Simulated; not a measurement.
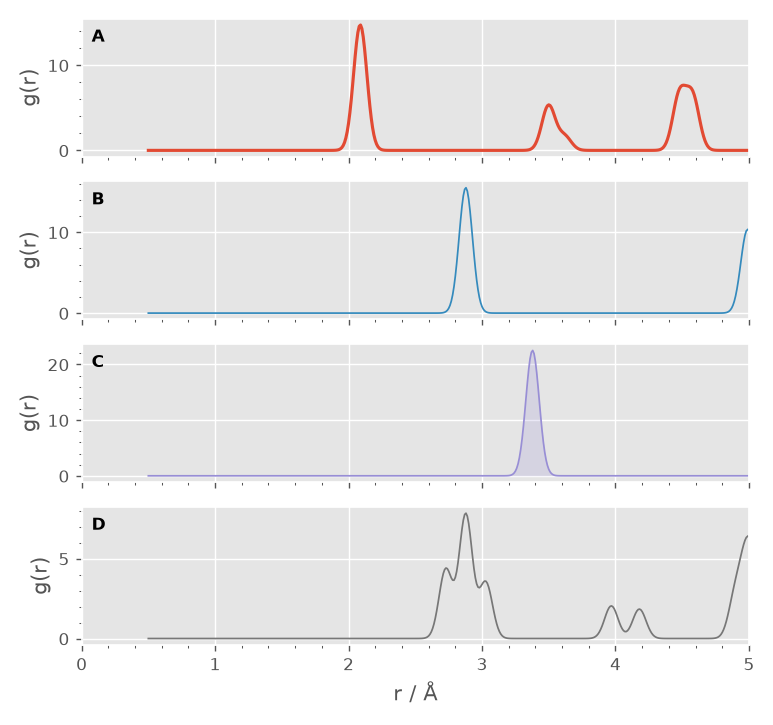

Element-resolved g(r), computed from the atomic positions of SiNi₂O₄, each distance broadened by a Gaussian of σ = 0.05 Å. Basis of the simulation: the end point of a relaxation with the program, DFT, PAW plane waves, pbe+U.

```cif
data_structure
_symmetry_space_group_name_H-M 'Fd-3m:1'
_symmetry_Int_Tables_number 227
_cell_length_a 8.1429
_cell_length_b 8.1429
_cell_length_c 8.1429
_cell_angle_alpha 90.000
_cell_angle_beta 90.000
_cell_angle_gamma 90.000
_cell_volume 539.94
loop_
_atom_site_label
_atom_site_type_symbol
_atom_site_symmetry_multiplicity
_atom_site_Wyckoff_symbol
_atom_site_fract_x
_atom_site_fract_y
_atom_site_fract_z
_atom_site_occupancy
Ni1 Ni 16 c 0.12500 0.62500 0.62500 1
Si1 Si 8 b 0.50000 0.00000 0.00000 1
O1 O 32 e 0.36857 0.36857 0.86857 1
```

> The panels are unlabelled. Name the pair for each.

panel A is Ni–O (first distance 2.09 Å); panel B is Ni–Ni (first distance 2.88 Å); panel C is Ni–Si (first distance 3.38 Å); panel D is O–O (first distance 2.73 Å).

> Tabulate the first and second shells, merging distances less than 0.12 Å apart and averaging over sites.

```csv
pair,first shell (Å),neighbours in it,second shell (Å),neighbours in the second
Ni–O,2.09,6 O per Ni,3.50–3.62,8
Ni–Ni,2.88,6 Ni per Ni,4.99,12
Ni–Si,3.38,6 Si per Ni,beyond the range,–
O–O,2.73,3 O per O,2.88,6
```

Time and hardware: the run behind this (14 atoms in its input) needed 15 min of wall time on 2 threads of Arm Neoverse V2. Launch command: `dft run input.yaml --threads 2 --pin off --max-ram 4096MiB --backend cpu --events-out ev --progress --plain --runs-dir out`. The host was shared, so the time is rough. The program was a development build.
